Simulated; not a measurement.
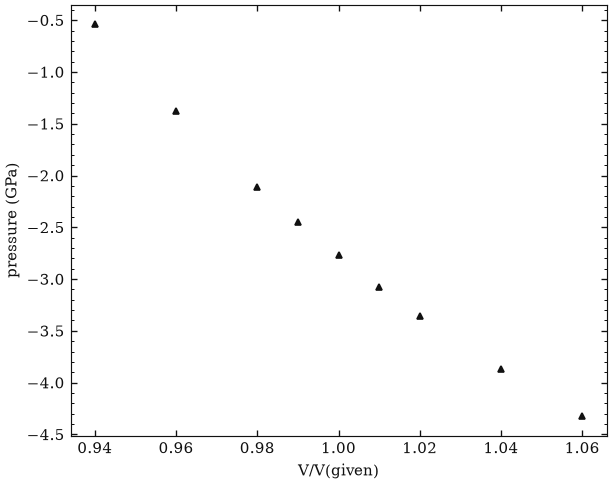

Plotted: pressure against V/V(given).

Computed with an electronic-structure code: periodic Kohn-Sham DFT of a crystal at fixed atoms, scaled to the stated factor times the given cell; pressure positive in compression, energy less spherical unpolarised free atoms. Level: LDA.

> For which of these solids was it computed?
A. ZnO, P6_3mc (No. 186), 11.9 Å³/atom
B. NbRu₃, Pm-3m (No. 221), 14.6 Å³/atom
C. SrCl₂, Fm-3m (No. 225), 28.2 Å³/atom

C, SrCl₂: pressure from −4.325 GPa to −0.538 GPa. The others give: NbRu₃, pressure from −24.5 GPa to 0.1 GPa; ZnO, pressure from −11.7 GPa to 2.2 GPa.

For NbRu₃, limits of the calculation: PAW files made with PBE; field gradient without spin-orbit coupling on heavy atoms; no gap: field gradients move with the k mesh.

For SrCl₂, limits of the calculation: PAW files made with PBE; the volumes run don't bracket the minimum of the energy, so any equilibrium value is extrapolated.

For ZnO, limits of the calculation: PAW files made with PBE; the atomic fractions, and in a volume scan the shape, are frozen while scaling, which makes layered, chain and framework solids too stiff.

Run times: 18 timed runs behind this (inputs of 3 to 4 atoms) took 3.1 to 47 s of wall time each (median 4.4 s), on one thread of Arm Neoverse V1 or Arm Neoverse V2. Launch command: `dft run input.yaml --threads 1 --pin off --max-ram 4096MiB --backend cpu --events-out ev --progress --plain --runs-dir out`. The hosts were shared with other jobs. The program was a development build.
